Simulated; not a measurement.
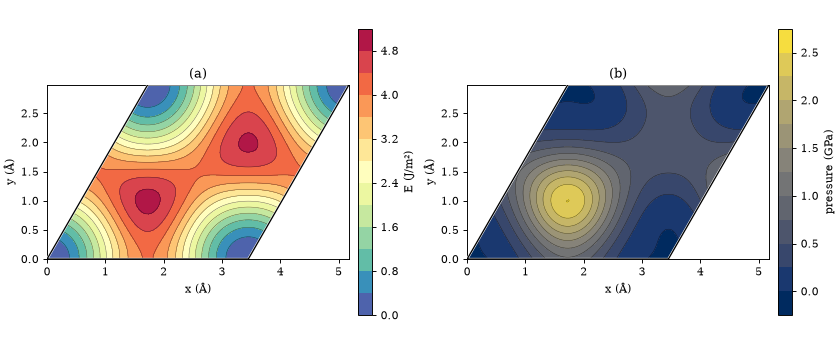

MgO (P6_3/mmc, No. 194; 12 atoms in the cell). Gamma surface: rigid slide across a plane, one fault a cell; the plane is (0 0 1) of the conventional cell, and the faces at the cut hold Mg/O and Mg/O. Places are given modulo a cell vector. The map is drawn in real space over the plane of the slide. Nothing is relaxed (rigid halves, spacing across the cut fixed). Grid: 9 × 9 points; 19 points were computed and 62 follow by symmetry. All energies are given in J/m² relative to the lowest grid point. Theory: DFT LDA, scalar-relativistic, plane waves, PAW. Settings: cutoff 520 eV, k-mesh 8×8×2 in the order of the run's cell vectors, gaussian smearing 0.05 eV, no spin polarisation.

Panel (a) is the energy and panel (b) the computed pressure on the same grid.

In the figure: filled contours, the outline of one cell of the plane. Between grid points the surface is interpolated.

How does the pressure vary over the map, and what is it at the lowest grid point?

Answer. It runs from 0.00 GPa at (0/9, 0/9) of the cell vectors to 2.50 GPa at (3/9, 3/9) of the cell vectors. At the lowest grid point, (0/9, 0/9) of the cell vectors, it is 0.00 GPa.

| slide along a2 ↓, slide along a1 → | 0/9 | 1/9 | 2/9 | 3/9 | 4/9 | 5/9 | 6/9 | 7/9 | 8/9 |
| --- | --- | --- | --- | --- | --- | --- | --- | --- | --- |
| 8/9 | 0.00 | 0.00 | 0.03 | 0.21 | 0.52 | 0.68 | 0.52 | 0.21 | 0.03 |
| 7/9 | 0.15 | 0.15 | 0.15 | 0.21 | 0.40 | 0.60 | 0.60 | 0.40 | 0.21 |
| 6/9 | 0.53 | 0.59 | 0.59 | 0.53 | 0.52 | 0.60 | 0.66 | 0.60 | 0.52 |
| 5/9 | 0.90 | 1.22 | 1.38 | 1.22 | 0.90 | 0.68 | 0.60 | 0.60 | 0.68 |
| 4/9 | 0.90 | 1.53 | 2.08 | 2.08 | 1.53 | 0.90 | 0.52 | 0.40 | 0.52 |
| 3/9 | 0.53 | 1.22 | 2.08 | 2.50 | 2.08 | 1.22 | 0.53 | 0.21 | 0.21 |
| 2/9 | 0.15 | 0.59 | 1.38 | 2.08 | 2.08 | 1.38 | 0.59 | 0.15 | 0.03 |
| 1/9 | 0.00 | 0.15 | 0.59 | 1.22 | 1.53 | 1.22 | 0.59 | 0.15 | 0.00 |
| 0/9 | 0.00 | 0.00 | 0.15 | 0.53 | 0.90 | 0.90 | 0.53 | 0.15 | 0.00 |

PAW datasets: the set soft_1.

The run behind this (12 atoms in its input) took 10 min (wall time) on 2 threads of Intel Xeon at 2.5 GHz (Skylake/Cascade Lake). The command was `dft run input.yaml --threads 2 --pin off --max-ram 4096MiB --backend cpu --events-out ev --progress --plain --runs-dir out`. The host was shared with other jobs. The program was a development build.
